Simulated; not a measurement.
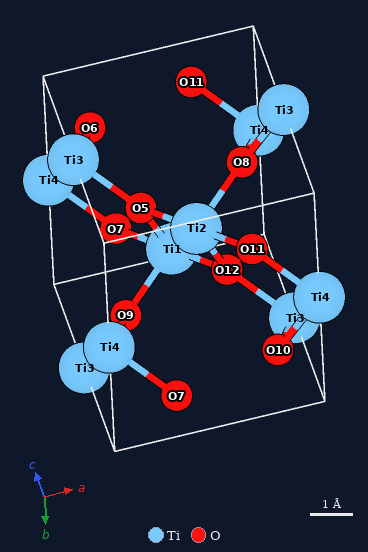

This is crystalline TiO2. The picture is a ball-and-stick view of the cell of the calculation, seen from a free direction.

These are results of an electronic-structure code, DFT PBE, scalar-relativistic, plane waves, PAW, not measurements. Settings: plane-wave cutoff 420 eV; k-point mesh 6 × 6 × 6; occupations gaussian; smearing width 0.02 eV; no spin polarisation.

The variant: The volume is changed by −6.0 %. The cell's shape and the atoms are relaxed at that volume.

Q: What does the calculation give for the changed structure?

A: Energy change: +27.6 meV per atom. Pressure: 0.0 GPa before, 14.7 GPa after. The gap on the k-mesh goes from 1.86 to 1.91 eV. The drawn cell changes as follows: a = b = c 5.509 → 5.393 Å (−2.1 %), α 114.9° → 114.2°, β 106.8° → 107.1°, γ 106.8° → 107.1°; the volume changes by −6.0 %. The largest moves relative to the cell, 0.014 Å, are those of 8 atoms (O5, O6, O7, O8 and others). O8 goes along [−1 0 −1]. Ti stays in place. Some distances before and after: O–Ti 2.004 → 1.941 Å, Ti–Ti 2.964 → 2.928 Å, O–Ti 1.958 → 1.933 Å. The space group, which depends on the tolerance, stays P4_2/mnm (No. 136).

Drawn alike, the variant:

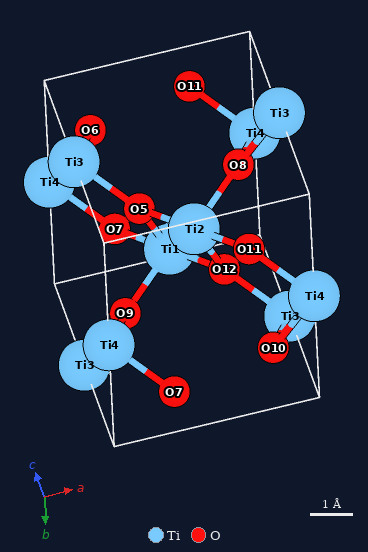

Wall times with 12 atoms in the input: PBE fixed-volume relaxation, 85 s; PBE cell relaxation, 3.5 min. They ran on 2 threads of AMD EPYC (Zen 3). Launch command: `dft run input.yaml --threads 2 --pin off --max-ram 5120MiB --backend cpu --events-out ev --progress --plain --runs-dir out`. Each time covers all that its run computed. The hosts were shared, and the program was a development build.
